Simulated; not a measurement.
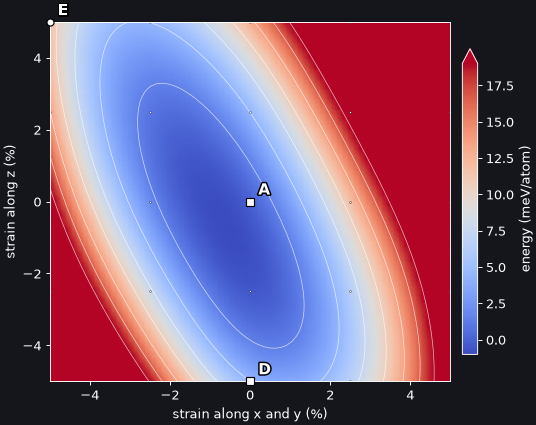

SrCd (Pm-3m, No. 221; 2 atoms in the cell). The cell is strained homogeneously, by one strain along x and y and another along z, with fractional coordinates fixed (x, y and z along the cube axes). Coordinates scanned: (1) strain along x and y; (2) strain along z. Grid: 5 × 5 points. Points are written as (first, second). Energies: meV/atom, counted from the unstrained cell. The reference cell is the one listed in the database, not relaxed at this level. Level of theory: DFT PBEsol, scalar-relativistic, plane waves, PAW. Settings: cutoff 420 eV, k-mesh 12×12×12, gaussian smearing 0.15 eV, no spin polarisation.

Drawn: a smooth colour map with a few white contour lines, dots at the grid points, one colour for all values above the top of the scale, lettered points. Between grid points the surface is interpolated.

Question: Is A the lowest point of the computed grid?

Answer: No. A lies 0.42 meV/atom above the lowest grid point, which is at (0.0 %, −2.5 %).

Question: Rank the lettered points by energy, lowest first.

Answer: A (0.0 meV/atom), D (4.6 meV/atom), E (11.9 meV/atom).
